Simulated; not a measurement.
System: ZrS₂, space group P-3m1 (No. 164).

Starting cell:
```
CELL_PARAMETERS angstrom
3.63000 0.00000 0.00000
-1.81500 3.14367 0.00000
0.00000 0.00000 5.85000
ATOMIC_POSITIONS crystal
Zr 0.00000 0.00000 0.00000
S 0.33333 0.66667 0.24920
S 0.66667 0.33333 0.75080
```

Input of one of the runs behind the figure:
```
crystal:
  lattice:
    - [3.6299990406, 0.0, 0.0]
    - [-1.8149995203, 3.1436713848, 0.0]
    - [0.0, 0.0, 5.85]
  atoms:
    - { symbol: Zr, position: [0.0, 0.0, 0.0] }
    - { symbol: S, position: [0.3333333333, 0.6666666667, 0.2492] }
    - { symbol: S, position: [0.6666666667, 0.3333333333, 0.7508] }
kpoints:
  mp_grid: { grid: [10, 10, 5] }
  band_path:
    path:
      - [0.0, 0.0, 0.0]
      - [0.5, 0.0, 0.0]
      - [0.3333333333, 0.3333333333, 0.0]
      - [0.0, 0.0, 0.0]
      - [0.0, 0.0, 0.5]
      - [0.5, 0.0, 0.5]
      - [0.3333333333, 0.3333333333, 0.5]
      - [0.0, 0.0, 0.5]
      - [0.5, 0.0, 0.5]
    npoints: 14
scf:
  occupations: { method: fermi_dirac, width: 0.01 }
hamiltonian:
  xc: pbesol
  pseudopotentials: { kind: all_electron, lapw: { basis_error: 0.001 } }
output:
  forces: true
  stress: true
  eigenvalues: true
  fatbands: true
  populations: true
  dos: { projected: true, de: 0.2, e_range: [-14, 8] }
```

Command:
```bash
dft run input.yaml --threads 1 --pin off --max-ram 6144MiB --backend cpu --events-out ev --progress --plain --runs-dir out
```

Method: periodic Kohn-Sham DFT of a crystal at fixed atoms, scaled to the stated factor times the given cell; pressure positive in compression, energy less spherical unpolarised free atoms. Level: PBEsol.

method all-electron LAPW; relativity scalar; k mesh 10×10×5; occupations Fermi–Dirac; smearing width 0.01 eV; basis error target 1 (meV/atom); nucleus Gaussian.

V(given) is 22.25 Å³/atom.

Predict the energy less free atoms and pressure against V/V(given). The V/V(given) takes the values 0.94, 0.96, 0.98, 0.99, 1.00, 1.01, 1.02, 1.04, 1.06.

A third-order Birch–Murnaghan fit gives V0 = 22.17 Å³/atom, B0 = 98.4 GPa and B′ = 4.1. The energy less free atoms is −7.0708 eV/atom at V/V(given) 0.94 and −7.0697 eV/atom at 1.06; the lowest computed point is at V/V(given) 1.00 (−7.0947 eV/atom). The pressure falls from 6.4 GPa at V/V(given) 0.94 to −5.4 GPa at 1.06, and changes sign near 1.00.

```json
{"V/V(given)": "0.94", "energy less free atoms (eV/atom)": "-7.0708", "pressure (GPa)": "6.4"}
{"V/V(given)": "0.96", "energy less free atoms (eV/atom)": "-7.0851", "pressure (GPa)": "3.9"}
{"V/V(given)": "0.98", "energy less free atoms (eV/atom)": "-7.0929", "pressure (GPa)": "1.7"}
{"V/V(given)": "0.99", "energy less free atoms (eV/atom)": "-7.0945", "pressure (GPa)": "0.6"}
{"V/V(given)": "1.00", "energy less free atoms (eV/atom)": "-7.0947", "pressure (GPa)": "-0.4"}
{"V/V(given)": "1.01", "energy less free atoms (eV/atom)": "-7.0935", "pressure (GPa)": "-1.3"}
{"V/V(given)": "1.02", "energy less free atoms (eV/atom)": "-7.0910", "pressure (GPa)": "-2.2"}
{"V/V(given)": "1.04", "energy less free atoms (eV/atom)": "-7.0826", "pressure (GPa)": "-3.9"}
{"V/V(given)": "1.06", "energy less free atoms (eV/atom)": "-7.0697", "pressure (GPa)": "-5.4"}
```

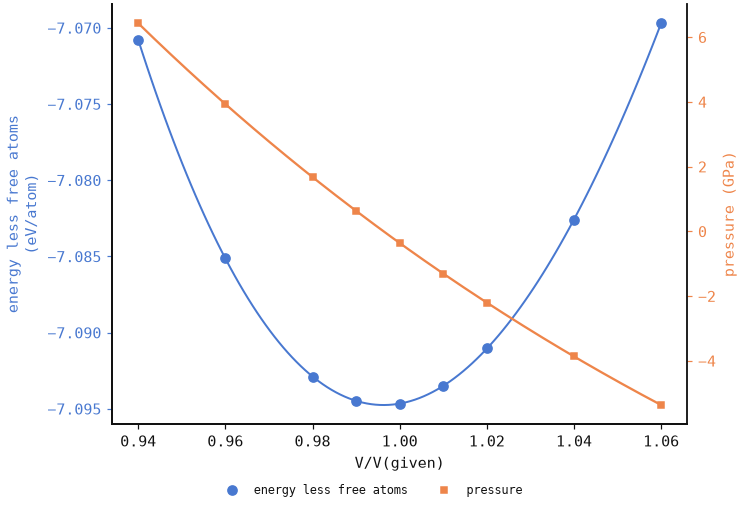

Caveats: shape and atomic fractions are frozen while scaling, which makes layered, chain and framework solids too stiff.

Timing: 9 timed runs behind this (inputs of 3 atoms) needed 13 to 23 s of wall time each (median 14 s), on one thread of Intel Xeon 6975P-C (Granite Rapids). The hosts were shared with other jobs. The program was a development build.
